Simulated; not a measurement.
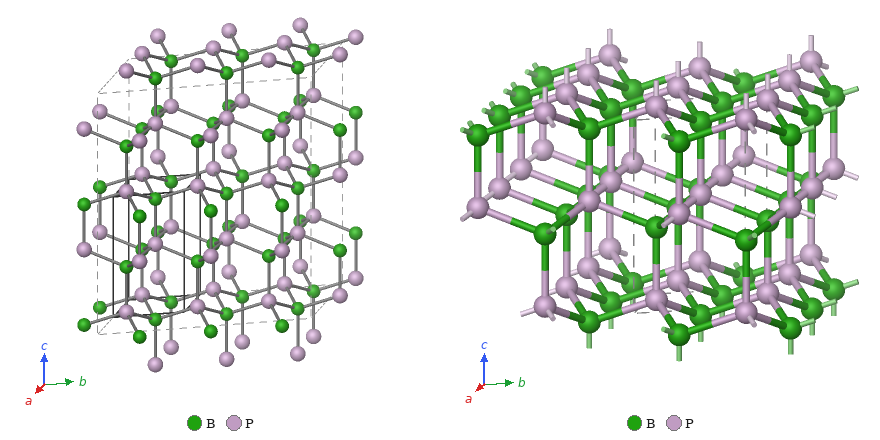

Left: the structure. Right: its underlying net. Nodes are coloured by element. Short stubs are edges that leave the cut-out.

System BP (space group P6_3mc, No. 186); source of the atomic positions: the input geometry of an electronic-structure calculation (not necessarily at equilibrium).

Bonds are taken as B–P below 2.2 Å; no other contact counts. Atoms with one bond or none are removed and atoms with two bonds are replaced by edges, until no such atom is left.

The result is a uninodal 4-connected, three-periodic net: B and P are 4-connected nodes. It is the lon net, known from lonsdaleite, wurtzite and tridymite. It is a single net, without interpenetration.

```json
{"node": "B and P", "links": "4", "point symbol": "6⁶", "coordination sequence": "4 12 25 44"}
```

Time and hardware: a run of the PBE single point behind this (72 atoms in its input) took 3.2 s of wall time on 4 threads of Arm Neoverse V2, with a peak memory of 0.88 GiB. The host was shared with other jobs. The program was a development build.
